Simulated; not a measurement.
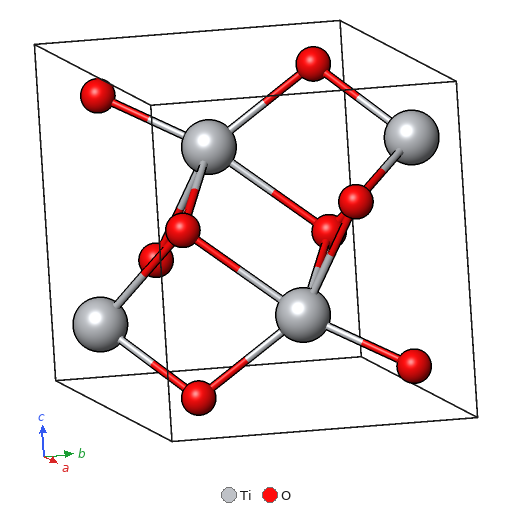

System: TiO₂, space group P2_1/c (No. 14). The picture shows the cell.

Structure:
```
CELL_PARAMETERS angstrom
4.78053 0.00000 -0.00779
0.00000 4.86135 0.00000
-0.86520 0.00000 4.92714
ATOMIC_POSITIONS crystal
Ti 0.27861 0.44504 0.71357
Ti 0.72139 0.94504 0.78643
Ti 0.72139 0.55496 0.28643
Ti 0.27861 0.05496 0.21357
O 0.44380 0.74139 0.96947
O 0.55620 0.24139 0.53053
O 0.55620 0.25861 0.03053
O 0.44380 0.75861 0.46947
O 0.06521 0.32785 0.34666
O 0.93479 0.82785 0.15334
O 0.93479 0.67215 0.65334
O 0.06521 0.17215 0.84666
```

Computed with an electronic-structure code: Born effective charges by linear response at the zone centre, in units of the proton charge, Cartesian axes of the given cell; DFT, PBEsol, plane waves, PAW. Level: PBEsol, no spin polarisation.

periodic directions 3; potentials PAW; wave cutoff 420 eV; k mesh 4×4×4.

What does the calculation give for the mean Born effective charge of each atom? The cases: Ti 1; Ti 2; Ti 3; Ti 4; O 1; O 2; O 3; O 4; O 5; O 6; O 7; O 8.

Ti 1, Ti 2, Ti 3 and Ti 4 share the largest size, 5.45 e, and the charges add up to 0.00 e. Ti 1, Ti 2, Ti 3 and Ti 4 are equally anisotropic; for Ti 1: its diagonal components run from 4.89 to 5.80 e.

| atom | mean Born effective charge (e) | Born charge xx (e) | Born charge zz (e) |
| --- | --- | --- | --- |
| Ti 1 | 5.45 | 5.666 | 4.886 |
| Ti 2 | 5.45 | 5.666 | 4.886 |
| Ti 3 | 5.45 | 5.666 | 4.886 |
| Ti 4 | 5.45 | 5.666 | 4.886 |
| O 1 | −2.62 | −2.504 | −2.557 |
| O 2 | −2.62 | −2.504 | −2.557 |
| O 3 | −2.62 | −2.504 | −2.557 |
| O 4 | −2.62 | −2.504 | −2.557 |
| O 5 | −2.84 | −3.162 | −2.329 |
| O 6 | −2.84 | −3.162 | −2.329 |
| O 7 | −2.84 | −3.162 | −2.329 |
| O 8 | −2.84 | −3.162 | −2.329 |

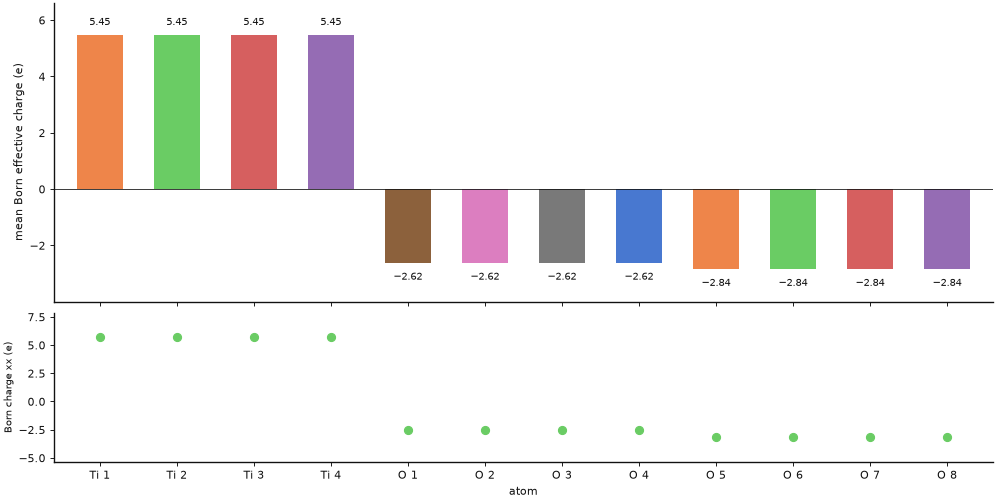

Caveats: empty bands loosely converged; response not fully shown to be converged on the k mesh; reference bands not vouched for.

Time and hardware: the PBEsol phonon run behind this needed 36 s of wall time on one NVIDIA H100 GPU, with 2 threads of AMD EPYC 7R13 (Zen 3). The host was shared with other jobs. The program was a development build.
